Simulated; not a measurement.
# Mending a single-point calculation on C

System: C (4 atoms in the cell).
Method of run 1: DFT, PBE, plane waves, PAW, PAW set soft_1.

The structure derives from a Materials Project entry. Text and figures count atoms from 1; the logs count them from 0 in places.

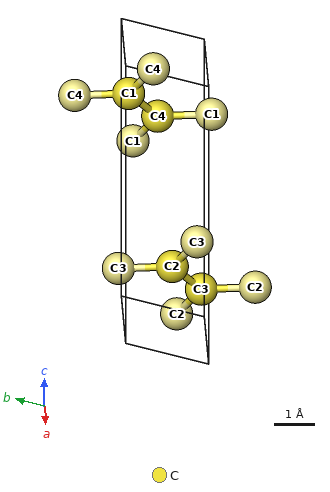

Figure 1. The input geometry (ball-and-stick view of the cell of the calculation, seen at an oblique angle; neighbours outside the cell are drawn fainter; atoms are numbered from 1 in the order of the input). An atom can appear more than once, as a periodic image.

## Input file, run 1
```yaml
crystal:
  lattice:
    - [1.1845894324, -1.9975825958, 0.0]
    - [1.1845894324, 1.9975825958, 0.0]
    - [0.0, 0.0, 8.142617572]
  atoms:
    - { symbol: C, position: [0.0833329406, 0.9166670594, 0.7503043452] }
    - { symbol: C, position: [0.5833329406, 0.4166670594, 0.2496956548] }
    - { symbol: C, position: [0.9166670594, 0.0833329406, 0.2496956548] }
    - { symbol: C, position: [0.4166670594, 0.5833329406, 0.7503043452] }
basis:
  ecutwfc: 520.0
kpoints:
  mp_grid: { grid: [21, 21, 6] }
hamiltonian:
  xc: pbe
  pseudopotentials: { kind: paw, paw: { folder: soft_1 } }
scf:
  occupations: { method: gaussian, width: 0.15 }
  convergence: { dr2_threshold: -1.0e-06 }
  max_iter: 100
output:
  forces: true
  eigenvalues: true
  stress: true
```

Command:
```bash
dft run input.yaml --threads 2 --pin off --max-ram 4096MiB --backend cpu --events-out ev --progress --plain --runs-dir out
```

Hardware: 2 threads of Arm Neoverse V1, 24 GiB of memory available, shared host.

## Output (run 1)
```
Error: invalid value for `scf.convergence.dr2_threshold`: must be finite and > 0; got -0.000001 eV
```

Question: Diagnose this run and give a change of the input that cures it.

Answer: The input was spoiled on purpose: a threshold that can't be met (`scf.convergence.dr2_threshold`). The program refused the input: “invalid value for `scf.convergence.dr2_threshold`: must be finite and > 0; got -0.000001 eV”

A run of the same system that converges differs from this input as follows (lines with − go, lines with + come):
```diff
-  convergence: { dr2_threshold: -1.0e-06 }
-  max_iter: 100
```

## Output, shortened to warnings, some set-up lines, iterations and results (run 2)
```
Basis set: ecut = 520 eV, 1049 PW (Γ), exchange–correlation on 36×36×128 points (8 copies of the dense FFT grid, shifted against one another)
Symmetry: 8 space group operations
k-points: 484 of 2646
Initial density: superposition of atomic densities (chi_scale 0.1, normalization cell)
[...]
SCF iter   1: F=—  HF=-1006.491857 eV  |F-HF|=—  |Δ(HF+E_count)|=         —  Δρ=1.50e-1  dr2=7.97e0  ethr=3.10e-3  ⟨swp⟩=5.3  Hψ=34999  notcnv=0
SCF iter   2: F=—  HF=-1003.083108 eV  |F-HF|=—  |Δ(HF+E_count)|=    3.41e0  Δρ=5.04e-2  dr2=6.20e-1  ethr=3.10e-3  ⟨swp⟩=3.1  Hψ=17591  notcnv=0
SCF iter   3: F=—  HF=-1002.883147 eV  |F-HF|=—  |Δ(HF+E_count)|=   2.00e-1  Δρ=9.56e-3  dr2=1.11e-2  ethr=3.10e-3  ⟨swp⟩=2.8  Hψ=14789  notcnv=0
SCF iter   4: F=—  HF=-1002.885446 eV  |F-HF|=—  |Δ(HF+E_count)|=   2.30e-3  Δρ=7.12e-4  dr2=3.94e-4  ethr=6.91e-5  ⟨swp⟩=2.5  Hψ=9781  notcnv=0
SCF iter   5: F=—  HF=-1002.885281 eV  |F-HF|=—  |Δ(HF+E_count)|=   1.66e-4  Δρ=1.02e-4  dr2=6.98e-6  ethr=2.46e-6  ⟨swp⟩=2.3  Hψ=9485  notcnv=0
SCF iter   6: F=—  HF=-1002.885251 eV  |F-HF|=—  |Δ(HF+E_count)|=   2.97e-5  Δρ=4.53e-5  dr2=4.31e-6  ethr=4.36e-8  ⟨swp⟩=2.2  Hψ=9899  notcnv=0
SCF iter   7: F=-1002.885250 eV  HF=-1002.885250 eV  |F-HF|=1.96e-8  |Δ(HF+E_count)|=   1.20e-6  Δρ=1.36e-5  dr2=2.95e-8  ethr=6.25e-10  ⟨swp⟩=5.5  Hψ=37170  notcnv=0
SCF 1 converged in 7 iterations: F = -1002.885250 eV  dr2 = 2.95e-8
SCF converged after 7 iterations
Free energy (F): -1002.885250 eV
Harris-Foulkes:  -1002.885250 eV  (|F-HF|=1.96e-8)
Internal energy: -1002.884791 eV  (E = F + TS)
E sigma→0 (E₀):  -1002.885021 eV
Entropy (-TS):   -0.000459 eV (-0.115 meV/atom)
Fermi energy:    6.136493 eV
--- Per-component energies (eV) ---
  E_band       = -57.626979
  E_kinetic    = 373.641327
  E_local      = -892.106819  (includes V_loc(G=0)·N_el)
  E_nonlocal   = 97.810661
  E_hartree    = 317.205087
  E_xc         = -192.640248
  E_vxc        = -237.508485  (∫ρ·V_xc dr)
  E_paw        = -402.552131  (= ΣΔE_a)
  E_vpaw       = -33.874375  (= ΣTr[D̂ρ^β])
  E_aug_tail   = 0.000004  (compensation charges beyond the density's cutoff)
  E_ewald      = -304.242673
  E_smearing   = -0.000459  (= −TS)
  E_closure    = -0.000000  (closes the sum)
  Σ components = -1002.885250   (vs F -1002.885250, Δ=0.00e0)
--- Forces (eV/Å), atoms counted from 1 ---
  atom   1  C      0.00000000     0.72964066    -0.00007404
  atom   2  C      0.00000000     0.72964066     0.00007404
  atom   3  C     -0.00000000    -0.72964066     0.00007404
  atom   4  C     -0.00000000    -0.72964066    -0.00007404
  max |Σ_I F_I| component: 0.00e0 eV/Å
--- Stress (GPa, compression-positive) ---
       56.082752      -0.000000       0.000000
       -0.000000      82.063796      -0.000000
        0.000000      -0.000000       0.189707
  P = ⅓ Tr σ = 46.1121 GPa (461.121 kbar)
```

## The two runs side by side

```csv
quantity,run 1,run 2
outcome,refused,converged
free energy per atom (eV),–,−250.7213
gap on the mesh (eV),–,0.17
pressure (GPa),–,46.11
volume per atom (Å³),–,9.63
largest force (eV/Å),–,0.730
SCF iterations,–,7
irreducible k-points,–,484
plane waves at Γ,–,1049
```
